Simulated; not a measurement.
System: TiAl₂, space group Cmmm (No. 65).

Starting cell:
```
CELL_PARAMETERS angstrom
-3.90067 0.00000 0.00000
0.00000 0.00000 -3.97242
0.00000 -12.05255 0.00000
ATOMIC_POSITIONS crystal
Ti 0.00000 0.00000 0.57812
Ti 0.50000 0.00000 0.07812
Ti 0.00000 0.00000 0.26568
Ti 0.50000 0.00000 0.76568
Al 0.00000 0.00000 0.92190
Al 0.50000 0.00000 0.42190
Al 0.00000 0.50000 0.74900
Al 0.50000 0.50000 0.24900
Al 0.00000 0.50000 0.09480
Al 0.50000 0.50000 0.59480
Al 0.00000 0.50000 0.42190
Al 0.50000 0.50000 0.92190
```

Calculation: rigid slide of a crystal across a plane by tilting cell vector c, one fault a cell, unrelaxed, by plane-wave density functional theory with PAW datasets, free energies less that of the undisturbed cell; scalar-relativistic. Level: PBEsol, no spin polarisation.

- wave cutoff: 420 eV
- k mesh: 12×12×4
- occupations: Gaussian
- smearing width: 0.15 eV
- k shift: (0, 0, 0) (mesh steps)
- start: relaxed
- height of the cut: 0 (fraction of cell vector c)
- slip vector: (1, 0) (multiples of cell vectors a and b)

The points at slip 0.6 and 0.8 follow from computed ones by symmetry.

Predict the fault energy against slip. The slip takes the values 0.0, 0.1, 0.2, 0.3, 0.4, 0.6, 0.8.

The highest fault energy among the points, a lower bound to the barrier to rigid slip along this vector, is 5720 mJ/m² at slip 0.4; no local minimum, hence no metastable fault, shows among the points.

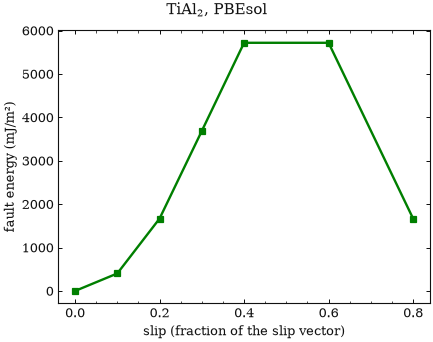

Caveats: atoms far too close at some points of the scan.

Cost: 5 of the runs behind this (PBEsol single point; inputs of 12 atoms) took 44 to 68 s of wall time each (median 68 s), on 2 threads of Arm Neoverse V2. Launch command: `dft run input.yaml --threads 2 --pin off --max-ram 5120MiB --backend cpu --events-out ev --progress --plain --runs-dir out`. The hosts were shared with other jobs. The program was a development build.
